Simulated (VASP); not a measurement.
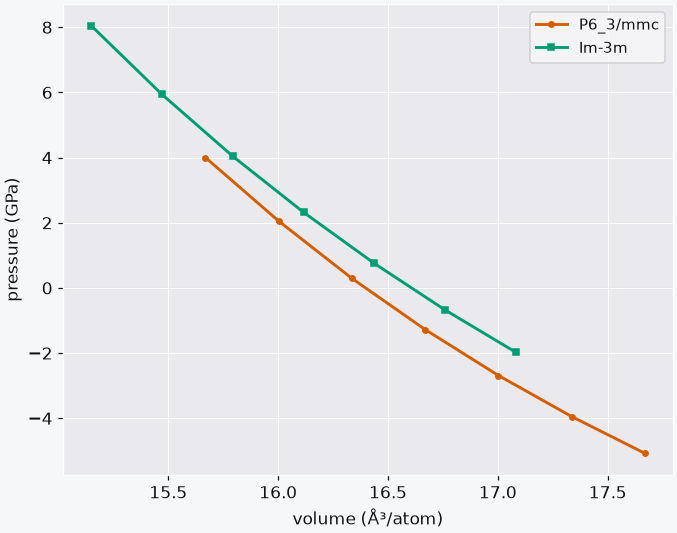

The plot gives the computed pressure against volume, with one curve for each structure, for Al.

How it was computed, with VASP 6.6.1: plane-wave DFT, no spin polarisation; energies at scaled volumes of the given cell, shape and fractions fixed, counted from the fit's minimum, third-order Birch-Murnaghan fit. Level: PBEsol.

occupations Fermi–Dirac; smearing width 0.05 eV; potentials VASP PAW PBE potentials, recommended; wave cutoff 520 eV.

Settings that differ: P6_3/mmc: k mesh 11×11×6; Im-3m: k mesh 12×12×12.

Order the curves by fitted equilibrium volume, smallest first.

Answer. P6_3/mmc 16.397, Im-3m 16.604 Å³/atom.

Order the curves by fitted bulk modulus, smallest first.

Answer. Im-3m 73.3, P6_3/mmc 80.0 GPa.

For P6_3/mmc: read off the course of the pressure.

Answer. It falls from 4.00 GPa at volume 15.67 Å³/atom to −5.08 GPa at 17.67 Å³/atom, and changes sign near 16.40 Å³/atom.

For Im-3m: how does the pressure vary with volume?

Answer. It falls from 8.05 GPa at volume 15.15 Å³/atom to −1.98 GPa at 17.08 Å³/atom, and changes sign near 16.61 Å³/atom.

Note: the atomic fractions, and in a volume scan the shape, are frozen while scaling, which makes layered, chain and framework solids too stiff.

Wall time of the runs: PBEsol single point (2 runs), 5.3 to 19 s each; PBEsol equation of state (12 runs), 4.9 s to 2.2 min each. They ran on one MPI rank of AMD EPYC 7R13 (Zen 3) or Intel Xeon Platinum 8259CL (Skylake/Cascade Lake). Launch command: `mpirun -np 1 vasp_std > vasp.out`. This isn't a like-for-like benchmark. The hosts were shared with other jobs, which can slow a run.
